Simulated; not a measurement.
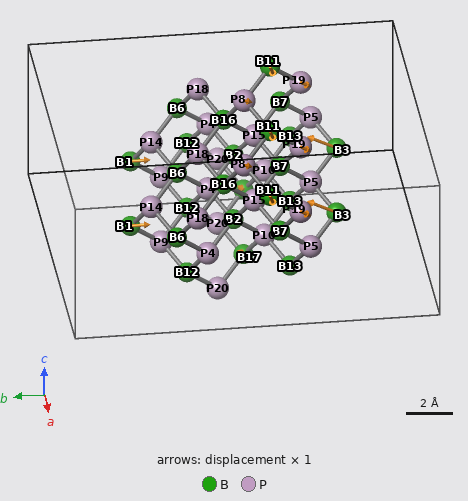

A relaxation of a wire of composition BP. The starting structure is drawn; orange arrows show the displacements (the part carried along by the change of the cell is left out), at their true length.

Style: ball-and-stick. Shown: the 2 repeat of the cell, with the vacuum cut short (origin shifted), from a free direction.

Case: wire along [1 1 0], 20 atoms a period.

Level of theory: DFT PBE, scalar-relativistic, plane waves, PAW.

Input
```yaml
crystal:
  lattice:
    - [17.0, 0.0, 0.0]
    - [0.0, 18.4, 0.0]
    - [0.0, 0.0, 3.2161364922]
  atoms:
    - { symbol: B, position: [0.5472961249, 0.7471904264, 0.0], spin: 0.3 }
    - { symbol: B, position: [0.5472961249, 0.5, 0.0], spin: 0.3 }
    - { symbol: B, position: [0.5472961249, 0.2528095736, 0.0], spin: 0.3 }
    - { symbol: P, position: [0.5472961249, 0.5617976066, 0.5], spin: 0.3 }
    - { symbol: P, position: [0.5472961249, 0.3146071802, 0.5], spin: 0.3 }
    - { symbol: B, position: [0.4527038751, 0.6235952132, 0.5], spin: 0.3 }
    - { symbol: B, position: [0.4527038751, 0.3764047868, 0.5], spin: 0.3 }
    - { symbol: P, position: [0.2635193756, 0.4382023934, 1.0], spin: 0.3 }
    - { symbol: P, position: [0.6418883747, 0.6853928198, 0.0], spin: 0.3 }
    - { symbol: P, position: [0.6418883747, 0.4382023934, 0.0], spin: 0.3 }
    - { symbol: B, position: [0.2635193756, 0.3764047868, 0.5], spin: 0.3 }
    - { symbol: B, position: [0.6418883747, 0.6235952132, 0.5], spin: 0.3 }
    - { symbol: B, position: [0.6418883747, 0.3764047868, 0.5], spin: 0.3 }
    - { symbol: P, position: [0.4527038751, 0.6853928198, 1.0], spin: 0.3 }
    - { symbol: P, position: [0.4527038751, 0.4382023934, 1.0], spin: 0.3 }
    - { symbol: B, position: [0.3581116253, 0.5, 1.0], spin: 0.3 }
    - { symbol: B, position: [0.7364806244, 0.5, 0.0], spin: 0.3 }
    - { symbol: P, position: [0.3581116253, 0.5617976066, 0.5], spin: 0.3 }
    - { symbol: P, position: [0.3581116253, 0.3146071802, 0.5], spin: 0.3 }
    - { symbol: P, position: [0.7364806244, 0.5617976066, 0.5], spin: 0.3 }
basis:
  ecutwfc: 420
kpoints:
  mp_grid: { grid: [1, 1, 10] }
hamiltonian:
  xc: pbe
scf:
  occupations: { method: gaussian, width: 0.05 }
  lower_state_search: "off"
output:
  forces: true
  stress: true
  eigenvalues: true
  populations: true
  write_density: true
  write_potential: true
  elf: true
  volumetric_format: npy
magnetization:
  spin_polarized: true
relax:
  adjacent_minimum: "off"
  f_tol: 0.02
  max_steps: 45
  cell: { fix: [a, b, alpha, beta, gamma], stress_tol: 0.03 }
```

Launched with:
```bash
dft run input.yaml --threads 4 --pin off --max-ram 11264MiB --backend cpu --events-out ev --progress --plain --runs-dir out
```

Describe the change and its energy.

After 22 accepted moves (26 points after the start) the energy has fallen by 4.463 eV per cell of the calculation. The largest force component goes from 2.8 to 0.012 eV/Å. The line search rejected the trial steps at points 6, 8, 19 of the run, counted from 0. The SCF was repeated once at an unchanged geometry on a basis and grid sized afresh for the cell, which shifted the energy by 1.4 meV per cell of the calculation at most. B3 moves most relative to the structure's centre: 1.65 Å. By element the largest moves are B 1.65 Å, P 0.61 Å. Along the periodic axis the drawn cell goes c 6.432 → 6.376 Å (−0.9 %). Near-neighbour distances that change, for instance: B3–P19 3.771 → 2.259 Å, B3–P15 3.771 → 2.446 Å, B3–B7 3.216 → 2.077 Å, P5–P19 3.216 → 2.826 Å. New near contacts form: B3–P19 (3.77 → 2.26 Å). Among the angles between lasting bonds that change: P9–B1–P14 109.5° → 171.6°, B3–P5–B7 109.5° → 58.6°, B7–P19–B11 109.5° → 74.3°. The program noted that the starting moments weren't kept. The run took 10 min on 4 threads of Intel(R) Xeon(R) 6975P-C (Granite Rapids) (shared host), peak memory 2.1 GiB.
